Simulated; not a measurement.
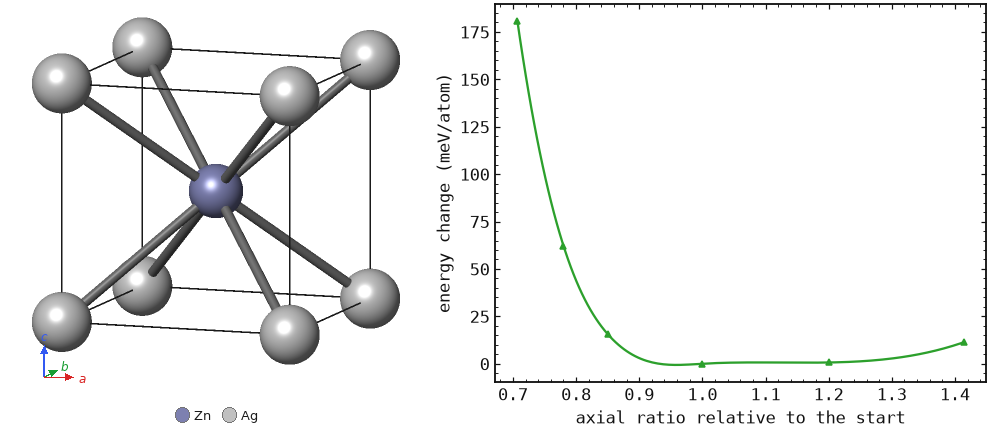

Caption: Energy change against relative axial ratio for ZnAg, space group Pm-3m (No. 221). The cell is drawn beside the plot.

The energy change is 181 meV/atom at relative axial ratio 0.707 and 11 meV/atom at 1.414; the lowest computed point is at relative axial ratio 1.000 (0 meV/atom), and no other minimum shows.

Calculation: deformation of a crystal at fixed volume, lengths along the axis scaled against those across it, fractional coordinates fixed, by plane-wave density functional theory with PAW datasets, free energies less that of the undisturbed cell; scalar-relativistic. Level: LDA, no spin polarisation.

```tsv
setting	value
wave cutoff	420 eV
k mesh	16×16×16
occupations	Gaussian
smearing width	0.15 eV
k shift	(0, 0, 0) (mesh steps)
start	as given
path	tetragonal
axis direction	(0, 0, 1) (Cartesian unit vector)
```

Starting cell:
```xyz
2
Lattice="3.1560 0.0000 0.0000 0.0000 3.1560 0.0000 0.0000 0.0000 3.1560" Properties=species:S:1:pos:R:3 pbc="T T T"
Zn    1.5780    1.5780    1.5780
Ag    0.0000    0.0000    0.0000
```

Keep in mind: reference crystal is not relaxed.

Cost: 6 of the runs behind this (LDA single point; inputs of 2 atoms) took 7.6 to 15 s of wall time each (median 14 s), on one thread (processor not recorded). Launch command: `dft run input.yaml --threads 1 --pin off --max-ram 1228MiB --backend cpu --events-out ev --progress --plain --runs-dir out`. The program was a development build.
